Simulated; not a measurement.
Run report: Y$_{8}$Br$_{8}$O$_{7}$ (charge +2), nudged elastic band (part 3 of 3)

Y$_{8}$Br$_{8}$O$_{7}$ (defect cell, 23 atoms in the cell, total charge +2); DFT PBEsol, scalar-relativistic, plane waves, PAW, no spin polarisation; cutoff 420 eV, 3×3×4 k-mesh, Gaussian smearing of 0.05 eV. The structure derives from a Materials Project entry. It belongs to a series of runs on one base structure; here: band between the two ends.

Geometry of the input (Å; fractional positions):
```
3.7972  6.5770  0.0000
7.5944  0.0000  0.0000
3.7972  2.1923  -10.1611
Y  0.7247  0.7247  0.8260
Y  0.7081  0.2144  0.8632
Y  0.2144  0.7081  0.8632
Y  0.2144  0.2144  0.8632
Y  0.2864  0.2864  0.1407
Y  0.2637  0.7966  0.1430
Y  0.7966  0.2637  0.1430
Y  0.7966  0.7966  0.1430
Br 0.8885  0.8885  0.3346
Br 0.8780  0.4026  0.3168
Br 0.4026  0.8780  0.3168
Br 0.4026  0.4026  0.3168
Br 0.1047  0.1047  0.6859
Br 0.1267  0.6030  0.6672
Br 0.6030  0.1267  0.6672
Br 0.6030  0.6030  0.6672
O  0.6442  0.1357  0.0845
O  0.1357  0.6442  0.0845
O  0.1357  0.1357  0.0845
O  0.3594  0.3594  0.9218
O  0.3876  0.8423  0.9279
O  0.8423  0.3876  0.9279
O  0.8423  0.8423  0.9279
```

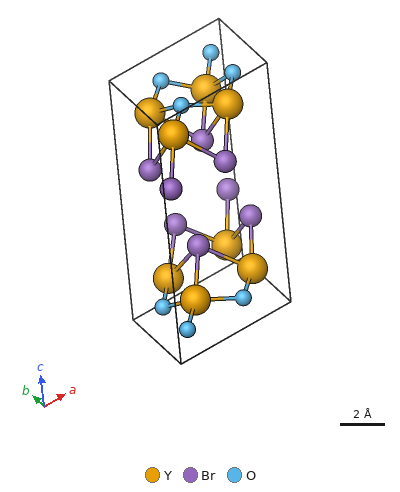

**Figure 1.** The starting structure (ball-and-stick view of the cell of the calculation, seen slightly off an axis).

The last band as extended XYZ (Å, eV, eV/Å)
```
23
Lattice="3.7972 6.5770 0.0000 7.5944 0.0000 0.0000 3.7972 2.1923 -10.1611" Properties=species:S:1:pos:R:3:forces:R:3 image=0 energy=-56241.24102
Y    11.3916    6.5770   -8.3926    0.0000   0.0000   0.0115
Y     7.5944    6.5493   -8.7708    0.0000  -0.0065   0.0034
Y     9.4691    3.3023   -8.7708   -0.0056   0.0032   0.0034
Y     5.7198    3.3023   -8.7708    0.0056   0.0032   0.0035
Y     3.7972    2.1923   -1.4297    0.0000   0.0000  -0.0032
Y     7.5944    2.0480   -1.4531    0.0000  -0.0029  -0.0124
Y     5.5708    5.5530   -1.4531   -0.0025   0.0014  -0.0124
Y     9.6180    5.5530   -1.4531    0.0025   0.0015  -0.0124
Br   11.3916    6.5770   -3.3997    0.0000   0.0000   0.0008
Br    7.5944    6.4691   -3.2190    0.0000   0.0006  -0.0002
Br    9.3996    3.3424   -3.2190    0.0005  -0.0003  -0.0002
Br    5.7892    3.3424   -3.2190   -0.0005  -0.0003  -0.0002
Br    3.7972    2.1923   -6.9691    0.0000   0.0000  -0.0020
Br    7.5944    2.2960   -6.7796    0.0000   0.0062  -0.0075
Br    5.7856    5.4290   -6.7796    0.0053  -0.0031  -0.0075
Br    9.4032    5.4290   -6.7796   -0.0053  -0.0031  -0.0075
O     3.7972    4.4218   -0.8583    0.0000  -0.0037   0.0063
O     5.7280    1.0776   -0.8583   -0.0032   0.0018   0.0063
O     1.8664    1.0776   -0.8583    0.0032   0.0018   0.0063
O     7.5944    4.3846   -9.3667    0.0000   0.0000   0.0035
O    11.3916    4.5832   -9.4284    0.0000   0.0031   0.0069
O     9.6650    7.5739   -9.4284    0.0027  -0.0015   0.0069
O    13.1183    7.5739   -9.4284   -0.0026  -0.0015   0.0069
23
Lattice="3.7972 6.5770 0.0000 7.5944 0.0000 0.0000 3.7972 2.1923 -10.1611" Properties=species:S:1:pos:R:3:forces:R:3 image=1 energy=-56241.16985
Y    11.4428    6.5474   -8.4023   -0.0166   0.0096   0.0082
Y     7.6250    6.5331   -8.7964    0.0476   0.0118  -0.0082
Y     9.4898    3.2904   -8.7396    0.0011  -0.0006  -0.0501
Y     5.7491    3.2839   -8.7964    0.0136  -0.0472  -0.0082
Y     3.7765    2.2043   -1.4365    0.0224  -0.0129   0.0073
Y     7.5661    2.0610   -1.4250    0.0186  -0.0384  -0.0328
Y     5.5602    5.5591   -1.5382   -0.0167   0.0096   0.0880
Y     9.5926    5.5710   -1.4250    0.0425   0.0031  -0.0328
Br   11.3102    6.6240   -3.4023    0.0881  -0.0509  -0.0171
Br    7.5995    6.5170   -3.2528   -0.0064  -0.0482   0.0255
Br    9.3381    3.3779   -3.1871    0.0384  -0.0222  -0.0384
Br    5.7503    3.3141   -3.2528    0.0386   0.0297   0.0255
Br    3.8717    2.1493   -6.9806   -0.0459   0.0265   0.0000
Br    7.6028    2.2645   -6.7876    0.0230   0.0150   0.0042
Br    5.8437    5.3954   -6.7889   -0.0241   0.0139  -0.0246
Br    9.4347    5.4374   -6.7876   -0.0015  -0.0274   0.0042
O     3.7876    4.4386   -0.8769    0.0327  -0.0249  -0.0141
O     5.7032    1.0919   -0.8284    0.0296  -0.0171  -0.0341
O     1.8471    1.0775   -0.8769    0.0379  -0.0158  -0.0141
O     7.6001    4.3814   -9.3709    0.0179  -0.0103  -0.0178
O    11.4245    4.5249   -9.3893   -0.0240   0.0639  -0.0526
O     9.8085    7.4910   -9.5667   -0.2492   0.1439   0.2344
O    13.1852    7.5745   -9.3893   -0.0674  -0.0111  -0.0526
23
Lattice="3.7972 6.5770 0.0000 7.5944 0.0000 0.0000 3.7972 2.1923 -10.1611" Properties=species:S:1:pos:R:3:forces:R:3 image=2 energy=-56240.95790
Y    11.4749    6.5289   -8.4145   -0.0024   0.0014   0.0227
Y     7.6138    6.5160   -8.8043    0.1037   0.0101  -0.0396
Y     9.5002    3.2843   -8.7238    0.0162  -0.0094  -0.0436
Y     5.7583    3.3022   -8.8043    0.0430  -0.0948  -0.0396
Y     3.7702    2.2079   -1.4389    0.0141  -0.0082  -0.0005
Y     7.5517    2.0756   -1.4021    0.0200  -0.0710  -0.0427
Y     5.5634    5.5573   -1.6117   -0.0300   0.0173   0.1026
Y     9.5727    5.5761   -1.4021    0.0715   0.0182  -0.0427
Br   11.2602    6.6529   -3.4012    0.0922  -0.0532  -0.0245
Br    7.6127    6.5464   -3.2816   -0.0068  -0.0517   0.0322
Br    9.3237    3.3863   -3.1705    0.0184  -0.0106  -0.0365
Br    5.7315    3.2879   -3.2816    0.0413   0.0318   0.0322
Br    3.9126    2.1257   -6.9904   -0.0331   0.0191  -0.0089
Br    7.5918    2.2486   -6.8020    0.0395   0.0110   0.0113
Br    5.8680    5.3814   -6.7802   -0.0005   0.0003  -0.0434
Br    9.4430    5.4550   -6.8020    0.0102  -0.0397   0.0113
O     3.7854    4.4519   -0.8753    0.0340  -0.0348  -0.0451
O     5.6921    1.0983   -0.8088    0.0320  -0.0185  -0.0329
O     1.8345    1.0728   -0.8753    0.0472  -0.0121  -0.0451
O     7.5991    4.3819   -9.3697    0.0175  -0.0101  -0.0323
O    11.4462    4.4827   -9.3568   -0.0172   0.0631  -0.0728
O    10.0078    7.3759   -9.7553   -0.4475   0.2584   0.4106
O    13.2326    7.5768   -9.3568   -0.0633  -0.0167  -0.0728
23
Lattice="3.7972 6.5770 0.0000 7.5944 0.0000 0.0000 3.7972 2.1923 -10.1611" Properties=species:S:1:pos:R:3:forces:R:3 image=3 energy=-56240.73523
Y    11.4949    6.5174   -8.4279    0.0166  -0.0096   0.0315
Y     7.5846    6.5010   -8.7984    0.0682  -0.0054  -0.0401
Y     9.5073    3.2803   -8.7199    0.0213  -0.0123  -0.0263
Y     5.7567    3.3350   -8.7984    0.0388  -0.0564  -0.0401
Y     3.7719    2.2069   -1.4399   -0.0017   0.0010   0.0005
Y     7.5444    2.0930   -1.3864    0.0081  -0.0601  -0.0209
Y     5.5706    5.5531   -1.6694   -0.0293   0.0169   0.0440
Y     9.5540    5.5738   -1.3864    0.0561   0.0231  -0.0209
Br   11.2324    6.6689   -3.4007    0.0494  -0.0285  -0.0202
Br    7.6249    6.5642   -3.3052   -0.0015  -0.0285   0.0192
Br    9.3280    3.3838   -3.1648    0.0039  -0.0023  -0.0191
Br    5.7221    3.2684   -3.3052    0.0240   0.0156   0.0192
Br    3.9356    2.1124   -6.9955   -0.0135   0.0078  -0.0097
Br    7.5823    2.2380   -6.8180    0.0263   0.0070   0.0089
Br    5.8749    5.3774   -6.7697    0.0132  -0.0076  -0.0240
Br    9.4474    5.4684   -6.8180    0.0071  -0.0263   0.0089
O     3.7918    4.4621   -0.8631    0.0206  -0.0247  -0.0386
O     5.6895    1.0998   -0.8001    0.0220  -0.0127  -0.0127
O     1.8288    1.0621   -0.8631    0.0317  -0.0054  -0.0386
O     7.5994    4.3818   -9.3676    0.0049  -0.0028  -0.0263
O    11.4575    4.4551   -9.3333   -0.0076   0.0375  -0.0440
O    10.2226    7.2519   -9.9568   -0.3224   0.1861   0.2931
O    13.2622    7.5808   -9.3333   -0.0363  -0.0122  -0.0440
23
Lattice="3.7972 6.5770 0.0000 7.5944 0.0000 0.0000 3.7972 2.1923 -10.1611" Properties=species:S:1:pos:R:3:forces:R:3 image=4 energy=-56240.64457
Y    11.5080    6.5098   -8.4504    0.0248  -0.0144   0.0072
Y     7.5563    6.4903   -8.7878    0.0005  -0.0171  -0.0129
Y     9.5135    3.2766   -8.7199    0.0146  -0.0084  -0.0117
Y     5.7518    3.3649   -8.7878    0.0151   0.0081  -0.0129
Y     3.7767    2.2042   -1.4412   -0.0146   0.0084   0.0117
Y     7.5385    2.1159   -1.3733   -0.0151  -0.0081   0.0129
Y     5.5795    5.5480   -1.7107   -0.0248   0.0144  -0.0072
Y     9.5312    5.5675   -1.3733   -0.0005   0.0171   0.0129
Br   11.2161    6.6783   -3.3984    0.0083  -0.0048  -0.0021
Br    7.6342    6.5777   -3.3258   -0.0024   0.0008   0.0028
Br    9.3384    3.3778   -3.1635    0.0038  -0.0022  -0.0021
Br    5.7151    3.2537   -3.3258   -0.0019   0.0017   0.0028
Br    3.9518    2.1030   -6.9977   -0.0038   0.0022   0.0021
Br    7.5752    2.2271   -6.8353    0.0019  -0.0017  -0.0028
Br    5.8713    5.3795   -6.7627   -0.0083   0.0048   0.0021
Br    9.4533    5.4801   -6.8353    0.0024  -0.0008  -0.0028
O     3.8050    4.4707   -0.8472    0.0223  -0.0050  -0.0015
O     5.6898    1.0997   -0.7958    0.0094  -0.0054   0.0091
O     1.8280    1.0464   -0.8472    0.0155  -0.0168  -0.0015
O     7.6005    4.3811   -9.3653   -0.0094   0.0054  -0.0091
O    11.4623    4.4344   -9.3139   -0.0155   0.0168   0.0015
O    10.4423    7.1250  -10.1611    0.0000   0.0000   0.0000
O    13.2825    7.5871   -9.3139   -0.0223   0.0050   0.0015
23
Lattice="3.7972 6.5770 0.0000 7.5944 0.0000 0.0000 3.7972 2.1923 -10.1611" Properties=species:S:1:pos:R:3:forces:R:3 image=5 energy=-56240.73523
Y    11.5169    6.5046   -8.4917    0.0293  -0.0169  -0.0440
Y     7.5334    6.4840   -8.7747   -0.0561  -0.0231   0.0209
Y     9.5183    3.2739   -8.7212    0.0017  -0.0010  -0.0005
Y     5.7458    3.3878   -8.7747   -0.0081   0.0601   0.0209
Y     3.7830    2.2005   -1.4412   -0.0213   0.0123   0.0263
Y     7.5335    2.1458   -1.3627   -0.0388   0.0564   0.0401
Y     5.5926    5.5404   -1.7332   -0.0166   0.0096  -0.0315
Y     9.5029    5.5568   -1.3627   -0.0682   0.0054   0.0401
Br   11.2125    6.6804   -3.3914   -0.0132   0.0076   0.0240
Br    7.6400    6.5893   -3.3431   -0.0071   0.0263  -0.0089
Br    9.3547    3.3684   -3.1656    0.0135  -0.0078   0.0097
Br    5.7079    3.2428   -3.3431   -0.0263  -0.0070  -0.0089
Br    3.9623    2.0970   -6.9963   -0.0039   0.0023   0.0191
Br    7.5682    2.2124   -6.8559   -0.0240  -0.0156  -0.0192
Br    5.8551    5.3889   -6.7604   -0.0494   0.0285   0.0202
Br    9.4625    5.4935   -6.8559    0.0015   0.0285  -0.0192
O     3.8253    4.4769   -0.8278    0.0363   0.0122   0.0440
O     5.6909    1.0990   -0.7935   -0.0049   0.0028   0.0263
O     1.8327    1.0257   -0.8278    0.0076  -0.0375   0.0440
O     7.6008    4.3810   -9.3610   -0.0220   0.0127   0.0127
O    11.4614    4.4187   -9.2980   -0.0317   0.0054   0.0386
O    10.6621    6.9982  -10.3654    0.3224  -0.1861  -0.2931
O    13.2956    7.5957   -9.2980   -0.0206   0.0247   0.0386
23
Lattice="3.7972 6.5770 0.0000 7.5944 0.0000 0.0000 3.7972 2.1923 -10.1611" Properties=species:S:1:pos:R:3:forces:R:3 image=6 energy=-56240.95790
Y    11.5241    6.5005   -8.5494    0.0300  -0.0173  -0.1026
Y     7.5147    6.4816   -8.7590   -0.0715  -0.0182   0.0427
Y     9.5201    3.2729   -8.7222   -0.0141   0.0082   0.0005
Y     5.7385    3.4052   -8.7590   -0.0200   0.0710   0.0427
Y     3.7900    2.1965   -1.4373   -0.0162   0.0094   0.0436
Y     7.5319    2.1786   -1.3568   -0.0430   0.0948   0.0396
Y     5.6126    5.5289   -1.7466    0.0024  -0.0014  -0.0227
Y     9.4737    5.5418   -1.3568   -0.1037  -0.0101   0.0396
Br   11.2195    6.6763   -3.3809    0.0005  -0.0003   0.0434
Br    7.6445    6.6028   -3.3591   -0.0102   0.0397  -0.0113
Br    9.3776    3.3551   -3.1707    0.0331  -0.0191   0.0089
Br    5.6984    3.2322   -3.3591   -0.0395  -0.0110  -0.0113
Br    3.9666    2.0945   -6.9906   -0.0184   0.0106   0.0365
Br    7.5588    2.1929   -6.8795   -0.0413  -0.0318  -0.0322
Br    5.8273    5.4049   -6.7600   -0.0922   0.0532   0.0245
Br    9.4747    5.5114   -6.8795    0.0068   0.0517  -0.0322
O     3.8549    4.4810   -0.8043    0.0633   0.0167   0.0728
O     5.6911    1.0989   -0.7914   -0.0175   0.0101   0.0323
O     1.8440    0.9981   -0.8043    0.0172  -0.0631   0.0728
O     7.5981    4.3825   -9.3523   -0.0320   0.0185   0.0329
O    11.4558    4.4080   -9.2858   -0.0472   0.0121   0.0451
O    10.8768    6.8742  -10.5669    0.4475  -0.2584  -0.4106
O    13.3020    7.6059   -9.2858   -0.0340   0.0348   0.0451
23
Lattice="3.7972 6.5770 0.0000 7.5944 0.0000 0.0000 3.7972 2.1923 -10.1611" Properties=species:S:1:pos:R:3:forces:R:3 image=7 energy=-56241.16985
Y    11.5273    6.4986   -8.6229    0.0167  -0.0096  -0.0880
Y     7.4949    6.4867   -8.7361   -0.0426  -0.0030   0.0328
Y     9.5137    3.2765   -8.7246   -0.0223   0.0129  -0.0073
Y     5.7242    3.4198   -8.7361   -0.0187   0.0384   0.0328
Y     3.8005    2.1904   -1.4215   -0.0011   0.0006   0.0500
Y     7.5412    2.1969   -1.3647   -0.0135   0.0472   0.0082
Y     5.6446    5.5104   -1.7588    0.0166  -0.0096  -0.0082
Y     9.4624    5.5246   -1.3647   -0.0476  -0.0119   0.0082
Br   11.2437    6.6624   -3.3723    0.0241  -0.0139   0.0246
Br    7.6527    6.6204   -3.3735    0.0015   0.0274  -0.0042
Br    9.4186    3.3315   -3.1805    0.0459  -0.0265   0.0000
Br    5.6874    3.2163   -3.3735   -0.0230  -0.0150  -0.0042
Br    3.9521    2.1029   -6.9740   -0.0384   0.0222   0.0384
Br    7.5400    2.1667   -6.9083   -0.0386  -0.0297  -0.0255
Br    5.7773    5.4338   -6.7588   -0.0881   0.0509   0.0171
Br    9.4880    5.5408   -6.9083    0.0064   0.0482  -0.0255
O     3.9023    4.4833   -0.7718    0.0674   0.0111   0.0526
O     5.6902    1.0994   -0.7903   -0.0179   0.0103   0.0178
O     1.8657    0.9559   -0.7718    0.0240  -0.0639   0.0526
O     7.5871    4.3889   -9.3327   -0.0296   0.0171   0.0341
O    11.4432    4.4033   -9.2842   -0.0379   0.0159   0.0141
O    11.0762    6.7591  -10.7555    0.2492  -0.1439  -0.2344
O    13.2999    7.6192   -9.2842   -0.0327   0.0249   0.0141
23
Lattice="3.7972 6.5770 0.0000 7.5944 0.0000 0.0000 3.7972 2.1923 -10.1611" Properties=species:S:1:pos:R:3:forces:R:3 image=8 energy=-56241.24102
Y    11.5167    6.5048   -8.7080    0.0025  -0.0014   0.0124
Y     7.4694    6.5048   -8.7080   -0.0025  -0.0014   0.0124
Y     9.4930    3.2885   -8.7314    0.0000   0.0000   0.0032
Y     5.6958    3.4328   -8.7080    0.0000   0.0029   0.0124
Y     3.8212    2.1785   -1.3903    0.0056  -0.0033  -0.0035
Y     7.5705    2.1785   -1.3903   -0.0056  -0.0033  -0.0035
Y     5.6958    5.4808   -1.7685    0.0000   0.0000  -0.0115
Y     9.4930    5.5085   -1.3903    0.0000   0.0065  -0.0035
Br   11.3018    6.6288   -3.3815   -0.0053   0.0031   0.0075
Br    7.6842    6.6288   -3.3815    0.0053   0.0031   0.0075
Br    9.4930    3.2885   -3.1921    0.0000   0.0000   0.0021
Br    5.6958    3.1848   -3.3815    0.0000  -0.0062   0.0075
Br    3.8906    2.1384   -6.9421   -0.0005   0.0003   0.0002
Br    7.5010    2.1384   -6.9421    0.0005   0.0003   0.0002
Br    5.6958    5.4808   -6.7614    0.0000   0.0000  -0.0008
Br    9.4930    5.5886   -6.9421    0.0000  -0.0006   0.0002
O     3.9692    4.4839   -0.7327    0.0027   0.0015  -0.0069
O     5.6958    1.0962   -0.7944    0.0000   0.0000  -0.0035
O     1.8986    0.8976   -0.7327    0.0000  -0.0031  -0.0069
O     7.5623    4.4032   -9.3029    0.0032  -0.0018  -0.0063
O    11.4238    4.4032   -9.3029   -0.0032  -0.0018  -0.0063
O    11.2197    6.6762  -10.8938   -0.0026   0.0015  -0.0069
O    13.2902    7.6360   -9.3029    0.0000   0.0037  -0.0063
```

Time and hardware: the PBEsol path search behind this (23 atoms in its input) took 29 min on 4 threads of Arm Neoverse V1, with a peak memory of 5.6 GiB. Command: `dft run input.yaml --threads 4 --pin off --max-ram 9216MiB --backend cpu --events-out ev --progress --plain --runs-dir out`. The host was shared, so the time is rough. The program was a development build.
